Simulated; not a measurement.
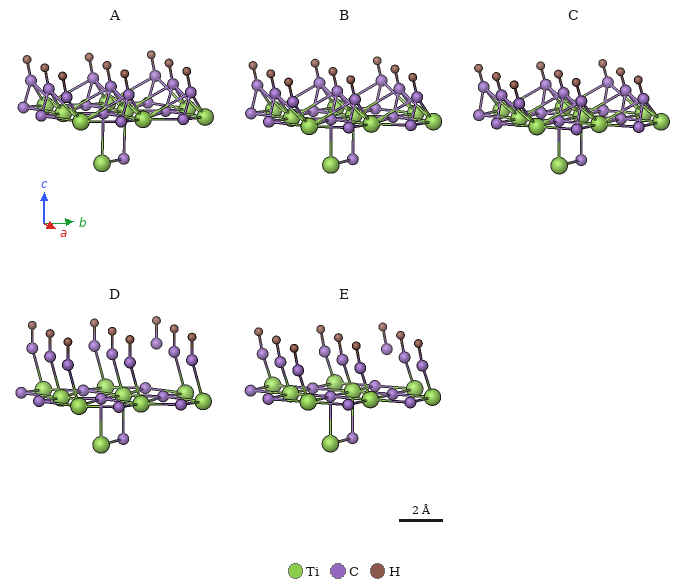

5 geometries from one constrained relaxation of a slab of composition Ti4HC5 (cut from the Fm-3m phase), in shuffled order. The picture is a ball-and-stick view of the atoms within 5.8 Å of the atom that moves most (axes of the 3 × 2 repeat of the cell, outlined in the plane, without the vacuum), seen slightly off an axis.

Case: CH put at a bridge C-Ti site. The slab is the (1 0 0) face of TiC with CH on it. 4 atoms are held fixed.

Theory: DFT r2SCAN, scalar-relativistic, plane waves, PAW. Set-up: plane-wave cutoff 500 eV; k-point mesh 9 × 9 × 1; occupations gaussian; smearing width 0.1 eV; no spin polarisation; dipole correction; atoms relaxed in a fixed cell; force threshold 0.03 eV/Å; at most 70 steps.

Q: Put them in the order of the run, from the start to the converged end.

A: D, E, A, B, C. They are steps 0, 2, 4, 6, 10, at +4.136 eV per cell of the calculation, +2.520 eV per cell of the calculation, +0.567 eV per cell of the calculation, +98.5 meV per cell of the calculation relative to the last. The energy falls by 4.136 eV per cell of the calculation in 10 geometry steps. The largest force component left free by the constraints goes from 3.1 to 0.018 eV/Å. The atom that moves furthest is the H atom (1.47 Å at 52° to the normal (−c side)). Largest moves by element: H 1.47 Å, C 1.01 Å, Ti 0.03 Å. The cell doesn't change. Some distances before and after: C–C 2.274 → 1.372 Å, C–Ti 3.205 → 2.563 Å, C–Ti 2.365 → 2.163 Å, C–Ti 2.205 → 2.132 Å. New near contacts form: C–C (2.27 → 1.37 Å), C–Ti (3.21 → 2.56 Å). Bond angles that change, for instance: C–Ti–C 114.5° → 142.7°, C–Ti–C 152.8° → 126.9°, C–Ti–C 174.6° → 179.5°. Cost: 13 min on 2 threads of Arm Neoverse N1, with other jobs on the host, peak memory 1.2 GiB.

Limits of the set-up: the periodic images lie only 3.1 Å apart, so the values are limited by the cell's size.
